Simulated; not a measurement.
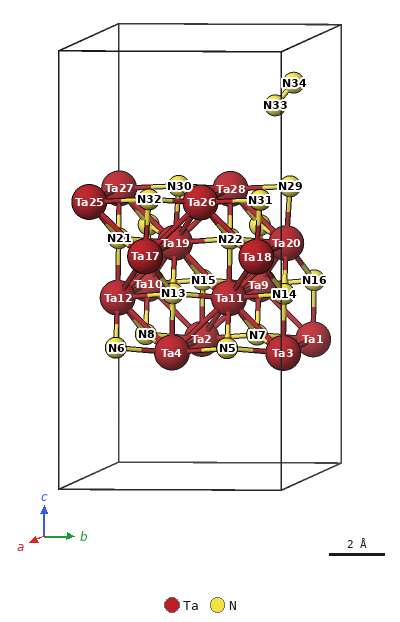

**Figure 1.** The structure as given in the input (ball-and-stick view of the cell of the calculation, with the vacuum cut short, seen slightly off an axis; atoms are numbered from 1 in the order of the input). An atom can appear more than once, as a periodic image.

**Ta8N9: geometry relaxation (part 1 of 4)**

Ta8N9 (slab, 34 atoms in the cell), computed with DFT PBE+D3(BJ), scalar-relativistic, plane waves, PAW, no spin polarisation.

The structure derives from an entry of the Crystallography Open Database. The input holds or restrains some coordinates. It belongs to a series of runs on one base structure; here: 1 N2 a cell, tilted, over a hollow Ta-N site. Figures and captions count atoms from 1; the log counts them from 0 in places.

Input
```yaml
crystal:
  lattice:
    - [5.8570264689, 0.0, 0.0]
    - [-2.9285132344, 7.676225948, 0.0]
    - [0.0, 0.0, 24.812317262]
  atoms:
    - { symbol: Ta, position: [0.2159659585, 0.9319319171, 0.3224205106] }
    - { symbol: Ta, position: [0.2159659586, 0.4319319171, 0.3224205106] }
    - { symbol: Ta, position: [0.7159659585, 0.9319319171, 0.3224205106] }
    - { symbol: Ta, position: [0.7159659586, 0.4319319171, 0.3224205106] }
    - { symbol: "N", position: [0.8591591502, 0.7183183005, 0.3352070659] }
    - { symbol: "N", position: [0.8591591502, 0.2183183005, 0.3352070659] }
    - { symbol: "N", position: [0.3591591502, 0.7183183005, 0.3352070659] }
    - { symbol: "N", position: [0.3591591502, 0.2183183005, 0.3352070659] }
    - { symbol: Ta, position: [0.0751251087, 0.6502502175, 0.3991398423] }
    - { symbol: Ta, position: [0.0751251087, 0.1502502175, 0.3991398423] }
    - { symbol: Ta, position: [0.5751251087, 0.6502502175, 0.3991398423] }
    - { symbol: Ta, position: [0.5751251088, 0.1502502175, 0.3991398423] }
    - { symbol: "N", position: [0.7183183005, 0.436636601, 0.4119263976] }
    - { symbol: "N", position: [0.7183183005, 0.936636601, 0.4119263976] }
    - { symbol: "N", position: [0.2183183005, 0.436636601, 0.4119263976] }
    - { symbol: "N", position: [0.2183183005, 0.936636601, 0.4119263976] }
    - { symbol: Ta, position: [0.9352137762, 0.3703226177, 0.4768574957] }
    - { symbol: Ta, position: [0.9352137762, 0.8703226177, 0.4768574957] }
    - { symbol: Ta, position: [0.4352137762, 0.3703226177, 0.4768574957] }
    - { symbol: Ta, position: [0.4352137762, 0.8703226177, 0.4768574957] }
    - { symbol: "N", position: [0.5779496702, 0.1557011568, 0.4892103118] }
    - { symbol: "N", position: [0.5779496702, 0.6557011568, 0.4892103118] }
    - { symbol: "N", position: [0.0779496702, 0.1557011568, 0.4892103118] }
    - { symbol: "N", position: [0.0779496702, 0.6557011568, 0.4892103118] }
    - { symbol: Ta, position: [0.7902192826, 0.080376718, 0.5527594036] }
    - { symbol: Ta, position: [0.7902192826, 0.580376718, 0.5527594036] }
    - { symbol: Ta, position: [0.2902192826, 0.080376718, 0.5527594036] }
    - { symbol: Ta, position: [0.2902192826, 0.580376718, 0.5527594036] }
    - { symbol: "N", position: [0.4449110494, 0.8897919422, 0.5633640754] }
    - { symbol: "N", position: [0.4449110494, 0.3897919422, 0.5633640754] }
    - { symbol: "N", position: [0.9449110494, 0.8897919422, 0.5633640754] }
    - { symbol: "N", position: [0.9449110494, 0.3897919422, 0.5633640754] }
    - { symbol: "N", position: [0.117565166, 0.7350843301, 0.6721809977] }
    - { symbol: "N", position: [0.048463515, 0.7993470567, 0.7037902985] }
basis:
  ecutwfc: 420
kpoints:
  mp_grid: { grid: [4, 3, 1] }
hamiltonian:
  xc: pbe
  dispersion: d3bj
scf:
  occupations: { method: gaussian, width: 0.1 }
output:
  forces: true
  eigenvalues: true
  write_density: true
  write_potential: true
  elf: true
  volumetric_format: npy
relax:
  adjacent_minimum: "off"
  f_tol: 0.04
  max_steps: 100
  constraints: [{ sites: [0, 1, 2, 3, 4, 5, 6, 7, 8, 9, 10, 11, 12, 13, 14, 15] }]
efield:
  axis: 3
  dipole_correction: true
  ramp_width: 0.04
```

Hardware: 4 threads of Arm Neoverse V2, 24 GiB of memory available, shared host.

Run as:
```bash
dft run input.yaml --threads 4 --pin off --max-ram 10240MiB --backend cpu --events-out ev --progress --plain --runs-dir out
```

Log
```
Engine: dft, aarch64-unknown-linux-gnu
Pseudopotentials: kind: paw
Pseudopotential: Ta, paw, valence charge 13, recommended cutoff 420 eV (normal), Ta.paw
Pseudopotential: N, paw, valence charge 5, recommended cutoff 420 eV (normal), N.paw
Functional definition: PBE
  parameter kappa = 0.804
  parameter beta = 0.06672455060314922
  exchange = pbe_x(kappa = kappa, mu = beta*pi^2/3)
  correlation = pbe_c(beta = beta)
Crystal: 34 atoms, lattice volume = 1115.558 Å³
Basis set: ecut = 420 eV, 21831 PW (Γ), exchange–correlation on 80×120×360 points (8 copies of the dense FFT grid, shifted against one another)
Bands: 183, of which v1, the nominal top of the filled ones, is band 149 counted from 1 (148 counted from 0)
Symmetry: 1 space group operations
Space group: P1 (ITA 1), of the structure as read, at distance tolerance 1.0e-4 Å
k-points: 7 of 12 (time reversal used)
Non-local potential: Ta, projectors of the file, l = 0: 3, l = 1: 2, l = 2: 2, l = 3: 1
Non-local potential: N, projectors of the file, l = 0: 2, l = 1: 2, l = 2: 1
PAW form: soft (Blöchl's): semilocal exchange-correlation on the pseudo side does not see the compensation charge
PAW one-centre angular grid: Ta, 590 points (default); XC on 64 Gauss nodes
PAW one-centre angular grid: N, 110 points (default); XC on 64 Gauss nodes
Initial density: superposition of atomic densities (neutral atoms: chi_scale 0, normalization atom), corrected by the library's trained network
Initial wavefunctions: pseudopotential atomic-orbital guess
Functional: x = pbe(κ = 0.804, μ = 0.2195149727645171), c = pbe(β = 0.06672455060314922)
SCF iter   1: F=—  HF=-165858.307935 eV  |F-HF|=—  |Δ(HF+E_count)|=         —  Δρ=7.68e-3  dr2=8.52e0  ethr=1.77e-3  p=-0.236 e·Å  D=-3.83e-2 V/Å  ΔV_dip=0.95 eV  dr2_dipole=4.71e0  V_vac-E_F(+/−)=4.69/3.74 eV  ⟨swp⟩=8.3  Hψ=6868  notcnv=0  defer=14
efield: sawtooth ramp at fractional position 0.9931 (placed from the atoms, in the widest stretch of the axis that holds none; the zero of the levels goes with the place), width 0.0400; the density the first Hamiltonian is built on has a dipole p = -0.236 e·Å; the dipole correction subtracts the counter field D = -3.83e-2 V/Å, which shifts the + side's vacuum level by +0.95 eV against the − side's; the planar-averaged density in the ramp window peaks in size at 4.6e-5 e/Å³
preconditioner: auto → LDOS  [metal: Δε(μ)=0.014 eV  Ē_g=8.588 eV  σ=0.100 eV  W_gap=0.08  n_scr=182 (ndim 8)  ℏωp=14.4 eV  f_vac=0.588  D(μ)=18.66/eV (n_scr^D=112)  β→1.0]
SCF iter   2: F=—  HF=-165858.015006 eV  |F-HF|=—  |Δ(HF+E_count)|=   2.93e-1  Δρ=3.81e-3  dr2=3.07e-1  ethr=1.77e-3  p=0.143 e·Å  D=2.32e-2 V/Å  ΔV_dip=-0.58 eV  dr2_dipole=6.61e-5  V_vac-E_F(+/−)=3.60/4.18 eV  ⟨swp⟩=2.9  Hψ=2040  notcnv=0  defer=173
SCF iter   3: F=—  HF=-165858.026623 eV  |F-HF|=—  |Δ(HF+E_count)|=   1.16e-2  Δρ=2.71e-3  dr2=1.63e-1  ethr=1.03e-4  p=0.147 e·Å  D=2.39e-2 V/Å  ΔV_dip=-0.59 eV  dr2_dipole=7.83e-3  V_vac-E_F(+/−)=3.53/4.12 eV  ⟨swp⟩=2.4  Hψ=2149  notcnv=0  defer=151
SCF iter   4: F=—  HF=-165858.000685 eV  |F-HF|=—  |Δ(HF+E_count)|=   2.59e-2  Δρ=9.89e-4  dr2=3.47e-2  ethr=5.48e-5  p=0.147 e·Å  D=2.38e-2 V/Å  ΔV_dip=-0.59 eV  dr2_dipole=1.19e-2  V_vac-E_F(+/−)=3.56/4.15 eV  ⟨swp⟩=2.6  Hψ=1773  notcnv=0  defer=151
SCF iter   5: F=—  HF=-165857.997713 eV  |F-HF|=—  |Δ(HF+E_count)|=   2.97e-3  Δρ=9.35e-4  dr2=2.02e-2  ethr=1.17e-5  p=0.160 e·Å  D=2.60e-2 V/Å  ΔV_dip=-0.64 eV  dr2_dipole=3.24e-3  V_vac-E_F(+/−)=3.53/4.18 eV  ⟨swp⟩=2.0  Hψ=1881  notcnv=0  defer=155
SCF iter   6: F=—  HF=-165857.996452 eV  |F-HF|=—  |Δ(HF+E_count)|=   1.26e-3  Δρ=2.23e-4  dr2=1.69e-3  ethr=6.77e-6  p=0.166 e·Å  D=2.69e-2 V/Å  ΔV_dip=-0.67 eV  dr2_dipole=1.36e-4  V_vac-E_F(+/−)=3.53/4.19 eV  ⟨swp⟩=2.7  Hψ=1602  notcnv=0  defer=155
SCF iter   7: F=—  HF=-165857.996826 eV  |F-HF|=—  |Δ(HF+E_count)|=   3.74e-4  Δρ=1.14e-4  dr2=1.91e-4  ethr=5.66e-7  p=0.167 e·Å  D=2.71e-2 V/Å  ΔV_dip=-0.67 eV  dr2_dipole=2.69e-6  V_vac-E_F(+/−)=3.53/4.20 eV  ⟨swp⟩=2.4  Hψ=1684  notcnv=0  defer=155
SCF iter   8: F=—  HF=-165857.996948 eV  |F-HF|=—  |Δ(HF+E_count)|=   1.22e-4  Δρ=4.96e-5  dr2=3.51e-5  ethr=6.40e-8  p=0.166 e·Å  D=2.70e-2 V/Å  ΔV_dip=-0.67 eV  dr2_dipole=1.33e-6  V_vac-E_F(+/−)=3.54/4.21 eV  ⟨swp⟩=3.0  Hψ=1745  notcnv=0  defer=155
SCF iter   9: F=-165857.996992 eV  HF=-165857.996982 eV  |F-HF|=9.81e-6  |Δ(HF+E_count)|=   3.45e-5  Δρ=2.15e-5  dr2=3.86e-6  ethr=1.18e-8  p=0.166 e·Å  D=2.69e-2 V/Å  ΔV_dip=-0.67 eV  dr2_dipole=2.93e-8  V_vac-E_F(+/−)=3.54/4.21 eV  ⟨swp⟩=30.9  Hψ=16382  notcnv=0
SCF 1 converged in 9 iterations: F = -165857.996992 eV  dr2 = 3.86e-6
  greatest PAW one-centre occupation: 0.999 electrons in one spin orbital (limit 2), on the Ta atom at site 26 (counted from 0), in its partial waves of l = 0
relax step   1: F+E_penalty+E_count = -165857.99699230 eV  Δ(F+E_penalty+E_count) = +0.000e0 eV  max|allowed force component| = 3.502e-1 eV/Å  Δτ_max = 0.0000 Å  (9 SCF iters, dr2 threshold 4.00e-5 eV, accepted)
Initial density: handed on by an earlier stage of this run
Initial wavefunctions: those handed on with the density
iter 1 solved again at ethr=1.14e-4 eV; its pass at ethr=3.10e-3 eV (dr2=3.41e-1 eV) is discarded
SCF iter   1: F=—  HF=-165858.014087 eV  |F-HF|=—  |Δ(HF+E_count)|=         —  Δρ=8.99e-3  dr2=3.41e-1  ethr=1.14e-4  p=0.166 e·Å  D=2.69e-2 V/Å  ΔV_dip=-0.67 eV  dr2_dipole=1.04e-2  V_vac-E_F(+/−)=3.54/4.21 eV  ⟨swp⟩=1.1  Hψ=4761  notcnv=0  defer=61
efield: sawtooth ramp at fractional position 0.9931 (handed on by an earlier solve), width 0.0400; the density the first Hamiltonian is built on has a dipole p = 0.166 e·Å; the dipole correction subtracts the counter field D = 2.69e-2 V/Å, which shifts the + side's vacuum level by -0.67 eV against the − side's; the planar-averaged density in the ramp window peaks in size at 4.7e-6 e/Å³
preconditioner: auto → LDOS  [metal: Δε(μ)=0.008 eV  Ē_g=8.556 eV  σ=0.100 eV  W_gap=0.04  n_scr=182 (ndim 8)  ℏωp=14.4 eV  f_vac=0.585  D(μ)=24.05/eV (n_scr^D=150)  β→1.0]
SCF iter   2: F=—  HF=-165857.961836 eV  |F-HF|=—  |Δ(HF+E_count)|=   5.23e-2  Δρ=3.00e-3  dr2=6.78e-2  ethr=1.14e-4  p=0.136 e·Å  D=2.21e-2 V/Å  ΔV_dip=-0.55 eV  dr2_dipole=1.30e-3  V_vac-E_F(+/−)=3.66/4.21 eV  ⟨swp⟩=3.4  Hψ=2439  notcnv=0  defer=61
SCF iter   3: F=—  HF=-165857.938845 eV  |F-HF|=—  |Δ(HF+E_count)|=   2.30e-2  Δρ=3.55e-4  dr2=1.34e-3  ethr=2.28e-5  p=0.147 e·Å  D=2.38e-2 V/Å  ΔV_dip=-0.59 eV  dr2_dipole=3.30e-4  V_vac-E_F(+/−)=3.62/4.21 eV  ⟨swp⟩=3.0  Hψ=2231  notcnv=0  defer=69
SCF iter   4: F=—  HF=-165857.938277 eV  |F-HF|=—  |Δ(HF+E_count)|=   5.68e-4  Δρ=1.51e-4  dr2=3.20e-4  ethr=4.50e-7  p=0.139 e·Å  D=2.25e-2 V/Å  ΔV_dip=-0.56 eV  dr2_dipole=2.48e-5  V_vac-E_F(+/−)=3.65/4.21 eV  ⟨swp⟩=3.0  Hψ=1944  notcnv=0  defer=72
SCF iter   5: F=—  HF=-165857.938234 eV  |F-HF|=—  |Δ(HF+E_count)|=   4.35e-5  Δρ=4.13e-5  dr2=3.36e-5  ethr=1.07e-7  p=0.138 e·Å  D=2.24e-2 V/Å  ΔV_dip=-0.56 eV  dr2_dipole=2.57e-6  V_vac-E_F(+/−)=3.65/4.21 eV  ⟨swp⟩=2.9  Hψ=1851  notcnv=0  defer=72
SCF iter   6: F=—  HF=-165857.938247 eV  |F-HF|=—  |Δ(HF+E_count)|=   1.30e-5  Δρ=2.29e-5  dr2=8.76e-6  ethr=2.57e-9  p=0.138 e·Å  D=2.23e-2 V/Å  ΔV_dip=-0.55 eV  dr2_dipole=2.04e-7  V_vac-E_F(+/−)=3.65/4.21 eV  ⟨swp⟩=26.3  Hψ=15897  notcnv=0
SCF iter   7: F=-165857.938250 eV  HF=-165857.938250 eV  |F-HF|=1.66e-7  |Δ(HF+E_count)|=   3.77e-6  Δρ=7.91e-6  dr2=1.69e-6  ethr=2.57e-9  p=0.137 e·Å  D=2.22e-2 V/Å  ΔV_dip=-0.55 eV  dr2_dipole=5.80e-8  V_vac-E_F(+/−)=3.66/4.21 eV  ⟨swp⟩=19.0  Hψ=12375  notcnv=0
SCF 2 converged in 7 iterations: F = -165857.938250 eV  dr2 = 1.69e-6
[... from here on the iterations of each SCF are left out, up to the last one ...]
relax step   2: F+E_penalty+E_count = -165857.93825049 eV  Δ(F+E_penalty+E_count) = +5.874e-2 eV  max|allowed force component| = 2.704e0 eV/Å  Δτ_max = 0.1950 Å  (7 SCF iters, dr2 threshold 7.66e-6 eV, rejected (line search))
[... from here on the SCF iterations and repeated set-up lines of each step are left out, up to the last step ...]
SCF 3 converged in 9 iterations: F = -165858.008629 eV  dr2 = 9.68e-9
relax step   3: F+E_penalty+E_count = -165858.00862875 eV  Δ(F+E_penalty+E_count) = -1.164e-2 eV  max|allowed force component| = 8.154e-1 eV/Å  Δτ_max = 0.0952 Å  (9 SCF iters, accepted)
SCF 4 converged in 6 iterations: F = -165858.020963 eV  dr2 = 2.22e-6
relax step   4: F+E_penalty+E_count = -165858.02096312 eV  Δ(F+E_penalty+E_count) = -1.233e-2 eV  max|allowed force component| = 5.357e-1 eV/Å  Δτ_max = 0.1000 Å  (6 SCF iters, dr2 threshold 4.16e-5 eV, accepted)
SCF 5 converged in 6 iterations: F = -165858.037720 eV  dr2 = 6.24e-6
relax step   5: F+E_penalty+E_count = -165858.03771963 eV  Δ(F+E_penalty+E_count) = -1.676e-2 eV  max|allowed force component| = 1.912e-1 eV/Å  Δτ_max = 0.1456 Å  (6 SCF iters, dr2 threshold 1.00e-4 eV, accepted)
SCF 6 converged in 9 iterations: F = -165858.057385 eV  dr2 = 1.96e-8
relax step   6: F+E_penalty+E_count = -165858.05738525 eV  Δ(F+E_penalty+E_count) = -1.967e-2 eV  max|allowed force component| = 3.741e-1 eV/Å  Δτ_max = 0.1963 Å  (9 SCF iters, dr2 threshold 4.66e-6 eV, accepted)
SCF 7 converged in 6 iterations: F = -165858.081814 eV  dr2 = 6.47e-6
relax step   7: F+E_penalty+E_count = -165858.08181384 eV  Δ(F+E_penalty+E_count) = -2.443e-2 eV  max|allowed force component| = 6.909e-1 eV/Å  Δτ_max = 0.1976 Å  (6 SCF iters, dr2 threshold 1.78e-5 eV, accepted)
SCF 8 converged in 6 iterations: F = -165858.131234 eV  dr2 = 1.40e-5
relax step   8: F+E_penalty+E_count = -165858.13123382 eV  Δ(F+E_penalty+E_count) = -4.942e-2 eV  max|allowed force component| = 7.211e-1 eV/Å  Δτ_max = 0.1955 Å  (6 SCF iters, dr2 threshold 1.00e-4 eV, accepted)
SCF 9 converged in 6 iterations: F = -165858.227974 eV  dr2 = 2.26e-5
relax step   9: F+E_penalty+E_count = -165858.22797438 eV  Δ(F+E_penalty+E_count) = -9.674e-2 eV  max|allowed force component| = 5.242e-1 eV/Å  Δτ_max = 0.1979 Å  (6 SCF iters, dr2 threshold 1.00e-4 eV, accepted)
SCF 10 converged in 6 iterations: F = -165858.398172 eV  dr2 = 4.16e-5
relax step  10: F+E_penalty+E_count = -165858.39817179 eV  Δ(F+E_penalty+E_count) = -1.702e-1 eV  max|allowed force component| = 4.554e-1 eV/Å  Δτ_max = 0.1948 Å  (6 SCF iters, dr2 threshold 1.00e-4 eV, accepted)
SCF 11 converged in 6 iterations: F = -165858.568947 eV  dr2 = 8.92e-5
relax step  11: F+E_penalty+E_count = -165858.56894690 eV  Δ(F+E_penalty+E_count) = -1.708e-1 eV  max|allowed force component| = 3.678e-1 eV/Å  Δτ_max = 0.1949 Å  (6 SCF iters, dr2 threshold 1.00e-4 eV, accepted)
SCF 12 converged in 7 iterations: F = -165858.621599 eV  dr2 = 6.98e-5
relax step  12: F+E_penalty+E_count = -165858.62159911 eV  Δ(F+E_penalty+E_count) = -5.265e-2 eV  max|allowed force component| = 1.546e0 eV/Å  Δτ_max = 0.1949 Å  (7 SCF iters, dr2 threshold 8.83e-5 eV, accepted)
SCF 13 converged in 5 iterations: F = -165858.665456 eV  dr2 = 7.37e-5
relax step  13: F+E_penalty+E_count = -165858.66545572 eV  Δ(F+E_penalty+E_count) = -4.386e-2 eV  max|allowed force component| = 9.366e-1 eV/Å  Δτ_max = 0.2000 Å  (5 SCF iters, dr2 threshold 1.00e-4 eV, accepted)
SCF 14 converged in 7 iterations: F = -165858.686259 eV  dr2 = 1.13e-5
relax step  14: F+E_penalty+E_count = -165858.68625946 eV  Δ(F+E_penalty+E_count) = -2.080e-2 eV  max|allowed force component| = 2.796e-1 eV/Å  Δτ_max = 0.1969 Å  (7 SCF iters, dr2 threshold 1.00e-4 eV, accepted)
SCF 15 converged in 7 iterations: F = -165858.703734 eV  dr2 = 5.39e-6
relax step  15: F+E_penalty+E_count = -165858.70373364 eV  Δ(F+E_penalty+E_count) = -1.747e-2 eV  max|allowed force component| = 1.165e-1 eV/Å  Δτ_max = 0.2000 Å  (7 SCF iters, dr2 threshold 6.97e-6 eV, accepted)
SCF 16 converged in 9 iterations: F = -165858.713711 eV  dr2 = 4.68e-8
relax step  16: F+E_penalty+E_count = -165858.71371068 eV  Δ(F+E_penalty+E_count) = -9.977e-3 eV  max|allowed force component| = 2.581e-1 eV/Å  Δτ_max = 0.1950 Å  (9 SCF iters, accepted)
SCF 17 converged in 7 iterations: F = -165858.721141 eV  dr2 = 2.93e-6
relax step  17: F+E_penalty+E_count = -165858.72114123 eV  Δ(F+E_penalty+E_count) = -7.431e-3 eV  max|allowed force component| = 4.482e-1 eV/Å  Δτ_max = 0.1940 Å  (7 SCF iters, dr2 threshold 1.15e-5 eV, accepted)
SCF 18 converged in 5 iterations: F = -165858.725404 eV  dr2 = 2.12e-5
relax step  18: F+E_penalty+E_count = -165858.72540359 eV  Δ(F+E_penalty+E_count) = -4.262e-3 eV  max|allowed force component| = 6.139e-1 eV/Å  Δτ_max = 0.1546 Å  (5 SCF iters, dr2 threshold 1.00e-4 eV, accepted)
SCF 19 converged in 4 iterations: F = -165858.728282 eV  dr2 = 3.73e-5
relax step  19: F+E_penalty+E_count = -165858.72828188 eV  Δ(F+E_penalty+E_count) = -2.878e-3 eV  max|allowed force component| = 2.201e-1 eV/Å  Δτ_max = 0.0643 Å  (4 SCF iters, dr2 threshold 1.00e-4 eV, accepted)
SCF 20 converged in 6 iterations: F = -165858.729159 eV  dr2 = 1.46e-6
relax step  20: F+E_penalty+E_count = -165858.72915902 eV  Δ(F+E_penalty+E_count) = -8.771e-4 eV  max|allowed force component| = 6.064e-2 eV/Å  Δτ_max = 0.0898 Å  (6 SCF iters, dr2 threshold 6.22e-6 eV, accepted)
SCF iter   1: F=—  HF=-165858.733855 eV  |F-HF|=—  |Δ(HF+E_count)|=         —  Δρ=1.55e-3  dr2=1.21e-2  ethr=3.72e-5  p=0.034 e·Å  D=5.53e-3 V/Å  ΔV_dip=-0.14 eV  dr2_dipole=4.75e-4  V_vac-E_F(+/−)=4.06/4.19 eV  ⟨swp⟩=3.9  Hψ=2519  notcnv=0  defer=95
efield: sawtooth ramp at fractional position 0.9931 (handed on by an earlier solve), width 0.0400; the density the first Hamiltonian is built on has a dipole p = 0.034 e·Å; the dipole correction subtracts the counter field D = 5.53e-3 V/Å, which shifts the + side's vacuum level by -0.14 eV against the − side's; the planar-averaged density in the ramp window peaks in size at 5.0e-6 e/Å³
preconditioner: auto → LDOS  [metal: Δε(μ)=0.013 eV  Ē_g=8.647 eV  σ=0.100 eV  W_gap=0.07  n_scr=182 (ndim 8)  ℏωp=14.4 eV  f_vac=0.592  D(μ)=21.80/eV (n_scr^D=126)  β→1.0]
SCF iter   2: F=—  HF=-165858.731982 eV  |F-HF|=—  |Δ(HF+E_count)|=   1.87e-3  Δρ=7.42e-4  dr2=4.77e-3  ethr=4.07e-6  p=0.035 e·Å  D=5.63e-3 V/Å  ΔV_dip=-0.14 eV  dr2_dipole=4.71e-7  V_vac-E_F(+/−)=4.06/4.20 eV  ⟨swp⟩=3.0  Hψ=2561  notcnv=0  defer=101
SCF iter   3: F=—  HF=-165858.730446 eV  |F-HF|=—  |Δ(HF+E_count)|=   1.54e-3  Δρ=8.32e-5  dr2=5.86e-5  ethr=1.60e-6  p=0.035 e·Å  D=5.67e-3 V/Å  ΔV_dip=-0.14 eV  dr2_dipole=7.52e-7  V_vac-E_F(+/−)=4.05/4.20 eV  ⟨swp⟩=3.0  Hψ=1967  notcnv=0  defer=101
SCF iter   4: F=—  HF=-165858.729895 eV  |F-HF|=—  |Δ(HF+E_count)|=   5.51e-4  Δρ=2.76e-5  dr2=1.48e-5  ethr=1.97e-8  p=0.035 e·Å  D=5.70e-3 V/Å  ΔV_dip=-0.14 eV  dr2_dipole=5.57e-7  V_vac-E_F(+/−)=4.05/4.20 eV  ⟨swp⟩=3.0  Hψ=2386  notcnv=0  defer=101
SCF iter   5: F=—  HF=-165858.729896 eV  |F-HF|=—  |Δ(HF+E_count)|=   1.09e-6  Δρ=1.03e-5  dr2=2.54e-6  ethr=4.97e-9  p=0.035 e·Å  D=5.71e-3 V/Å  ΔV_dip=-0.14 eV  dr2_dipole=8.11e-8  V_vac-E_F(+/−)=4.05/4.20 eV  ⟨swp⟩=2.0  Hψ=1875  notcnv=0  defer=101
SCF iter   6: F=—  HF=-165858.729900 eV  |F-HF|=—  |Δ(HF+E_count)|=   3.82e-6  Δρ=6.12e-6  dr2=6.65e-7  ethr=8.52e-10  p=0.035 e·Å  D=5.73e-3 V/Å  ΔV_dip=-0.14 eV  dr2_dipole=2.33e-10  V_vac-E_F(+/−)=4.05/4.20 eV  ⟨swp⟩=3.0  Hψ=1739  notcnv=0  defer=101
SCF iter   7: F=—  HF=-165858.729900 eV  |F-HF|=—  |Δ(HF+E_count)|=   8.19e-7  Δρ=2.53e-6  dr2=1.14e-7  ethr=2.23e-10  p=0.035 e·Å  D=5.73e-3 V/Å  ΔV_dip=-0.14 eV  dr2_dipole=1.60e-9  V_vac-E_F(+/−)=4.05/4.20 eV  ⟨swp⟩=2.4  Hψ=1717  notcnv=0  defer=101
SCF iter   8: F=-165858.729901 eV  HF=-165858.729901 eV  |F-HF|=5.40e-8  |Δ(HF+E_count)|=   1.78e-7  Δρ=1.24e-6  dr2=3.08e-8  ethr=3.36e-11  p=0.035 e·Å  D=5.73e-3 V/Å  ΔV_dip=-0.14 eV  dr2_dipole=4.79e-10  V_vac-E_F(+/−)=4.05/4.20 eV  ⟨swp⟩=21.9  Hψ=12198  notcnv=0
SCF 21 converged in 8 iterations: F = -165858.729901 eV  dr2 = 3.08e-8
relax step  21: F+E_penalty+E_count = -165858.72990066 eV  Δ(F+E_penalty+E_count) = -7.416e-4 eV  max|allowed force component| = 1.849e-2 eV/Å  Δτ_max = 0.0377 Å  (8 SCF iters, accepted)
```

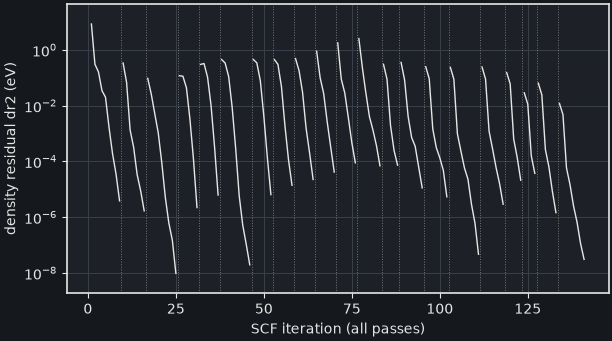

**Figure 2.** Convergence of the self-consistent field: density residual dr2 against the SCF iteration. The dotted lines part the SCF passes of the relaxation: geometry steps, rejected trials and re-solves on a re-selected basis. The 21 passes take 4 to 9 iterations each, 141 in all.

Run time: the PBE+D3(BJ) relaxation behind this (34 atoms in its input) needed 25 min on 4 threads of Arm Neoverse V2. The machine was shared with other jobs. The program was a development build.
